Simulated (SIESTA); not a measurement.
## A series of single points on ZnCdSeS

System: ZnCdSeS (4 atoms in the cell).
Method: Kohn-Sham DFT of a periodic cell, PBE, PseudoDojo 0.4 standard, converted to PSML, no spin polarisation (SIESTA 5.4.2).

The 7 runs differ only in the geometry, by an even scaling of the cell at fixed fractional positions. The structure derives from a Materials Project entry.

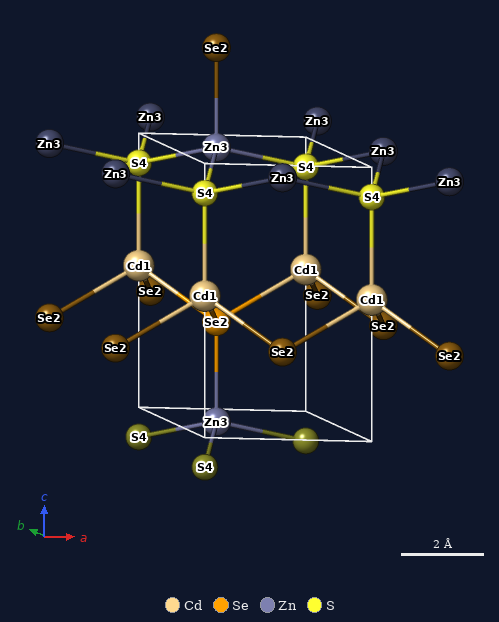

Figure 1. The structure of run 4 (ball-and-stick view of the cell of the calculation, seen slightly off an axis; neighbours outside the cell are drawn fainter; atoms are numbered from 1 in the order of the input).

### Input of run 4
```
SystemName                      ZnCdSeS
SystemLabel                     ZnCdSeS
NumberOfSpecies                 4
NumberOfAtoms                   4
%block ChemicalSpeciesLabel
  1  48 Cd
  2  34 Se
  3  30 Zn
  4  16 S
%endblock ChemicalSpeciesLabel

LatticeConstant                 1.0 Ang
%block LatticeVectors
     4.1075228786     0.0000000000     0.0000000000
    -2.0537614393     3.5572191595     0.0000000000
     0.0000000000     0.0000000000     6.8276490000
%endblock LatticeVectors
AtomicCoordinatesFormat         Fractional
%block AtomicCoordinatesAndAtomicSpecies
     0.0000000000     0.0000000000     0.5169700000  1  Cd
     0.3333333333     0.6666666667     0.3535650000  2  Se
     0.3333333333     0.6666666667     0.9895030000  3  Zn
     0.0000000000     0.0000000000     0.8919620000  4  S
%endblock AtomicCoordinatesAndAtomicSpecies

%block kgrid.MonkhorstPack
    8   0   0  0.0
    0   8   0  0.0
    0   0   4  0.0
%endblock kgrid.MonkhorstPack
XC.Functional                   GGA
XC.Authors                      PBE
PAO.BasisSize                   DZP
PAO.EnergyShift                 0.003 Ry
Mesh.Cutoff                     800 Ry
OccupationFunction              FD
ElectronicTemperature           0.05 eV
MaxSCFIterations                120
SCF.MustConverge                false
SCF.Mixer.Method                Pulay
SCF.Mixer.Weight                0.25
SCF.Mixer.History               8
SCF.DM.Tolerance                5.0e-05
SCF.H.Tolerance                 1.0e-03 eV
WriteForces                     true
Charge.Mulliken                 end
Charge.Hirshfeld                end
Charge.Voronoi                  end
SaveRho                         true
SaveElectrostaticPotential      true
%block PAO.Basis
  Cd 5
  n=4 0 2
    2.625 0.000
  n=5 0 2
    7.565 0.000
  n=4 1 2
    2.973 0.000
  n=5 1 1
    7.565
  n=4 2 2
    4.575 0.000
  Se 4
  n=4 0 2
    5.139 0.000
  n=4 1 2
    6.735 0.000
  n=3 2 2
    2.657 0.000
  n=4 2 1
    6.735
  Zn 5
  n=3 0 2
    2.271 0.000
  n=4 0 2
    6.330 0.000
  n=3 1 2
    2.532 0.000
  n=4 1 1
    6.330
  n=3 2 2
    4.164 0.000
%endblock PAO.Basis
```

Command:
```bash
siesta ZnCdSeS.fdf > ZnCdSeS.out 2>&1
```

Lattice vectors (Å) and fractional positions of run 4:
```
   4.107523    0.000000    0.000000
  -2.053761    3.557219    0.000000
   0.000000    0.000000    6.827649
Cd  0.000000  0.000000  0.516970
Se  0.333333  0.666667  0.353565
Zn  0.333333  0.666667  0.989503
S   0.000000  0.000000  0.891962
```

Run 5 has the same physical settings and fractional positions; its lattice vectors (Å) are:
```
   4.134726    0.000000    0.000000
  -2.067363    3.580778    0.000000
   0.000000    0.000000    6.872867
```

### Results, with one run withheld

| run | volume per atom (Å³) | free energy per atom, from the lowest run given (meV) | pressure (GPa) | gap on the mesh (eV) |
| --- | --- | --- | --- | --- |
| 1 | 23.444 | 16.58 | 3.92 | 0.97 |
| 2 | 23.943 | 6.74 | 2.44 | 0.90 |
| 3 | 24.442 | 1.43 | 1.07 | 0.82 |
| 4 | 24.940 | 0.00 | −0.11 | 0.75 |
| 5 | 25.439 | ? | ? | ? |
| 6 | 25.938 | 7.10 | −2.12 | 0.62 |
| 7 | 26.437 | 15.03 | −2.97 | 0.56 |

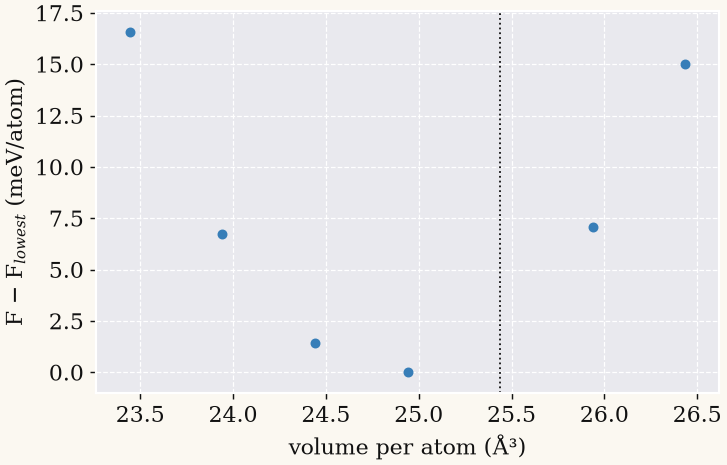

Figure 2. Free energy per atom of the runs given; the dotted line marks run 5.

Fit the runs given and predict run 5.

A cubic polynomial in V^(−2/3) (the Birch–Murnaghan form), fitted to the 6 runs given, misses them by at most 0.04 meV per atom. With x = V^(−2/3) − 0.11752 Å⁻², it reads F = −0.015474 + 301.85 x + 7.1831e+05 x² + 2.8014e+06 x³ (meV per atom). At run 5 it gives 2.01 meV per atom, and the run itself gives 1.98. The slope of the fit gives a pressure −dF/dV of −1.17 GPa there, and the run prints −1.15 GPa. The fit has its minimum at 24.889 Å³ per atom, where V d²F/dV² gives 56.4 GPa. Cell shape and fractional positions are held, so this is the stiffness under even scaling; the relaxed bulk modulus wasn't computed. The gap on the mesh goes, without turning, from 0.97 eV in run 1 to 0.56 eV in run 7; run 5 has 0.69 eV. These are gaps of this functional on this mesh, which can miss the band edges; they aren't the measured gap.

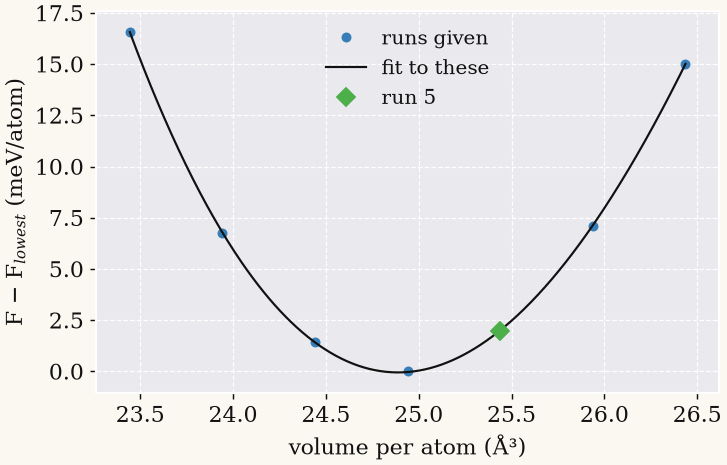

Figure 3. The fit and the withheld run.

### Some lines of the output (run 5)
```
[...]
outcell: Cell volume (Ang**3)        :    101.7565
stepf: Fermi-Dirac step function
siesta: Etot    =    -14044.457683
siesta: FreeEng =    -14044.459592
        iscf     Eharris(eV)        E_KS(eV)     FreeEng(eV)     dDmax    Ef(eV) dHmax(eV)
siesta: E_KS(eV) =           -14059.1737
siesta: E_KS - E_eggbox =    -14059.1737
siesta: Etot    =    -14059.173706
siesta: FreeEng =    -14059.173720
siesta:         Fermi =      -3.893036
siesta: Cell volume =        101.756456 Ang**3
    Orbital volume contribution        =           2.718503 eV
```

Notes: Points of doubt noted for this run: mulliken charges of long orbitals; valence orbitals made in semicore potential. With a small basis of atomic orbitals these values can differ much from converged plane-wave results.

Cost: 7 timed runs behind this (PBE single point; inputs of 4 atoms) needed 66 to 75 s of wall time each (median 69 s), on one thread of Arm Neoverse V2. The hosts were shared with other jobs.
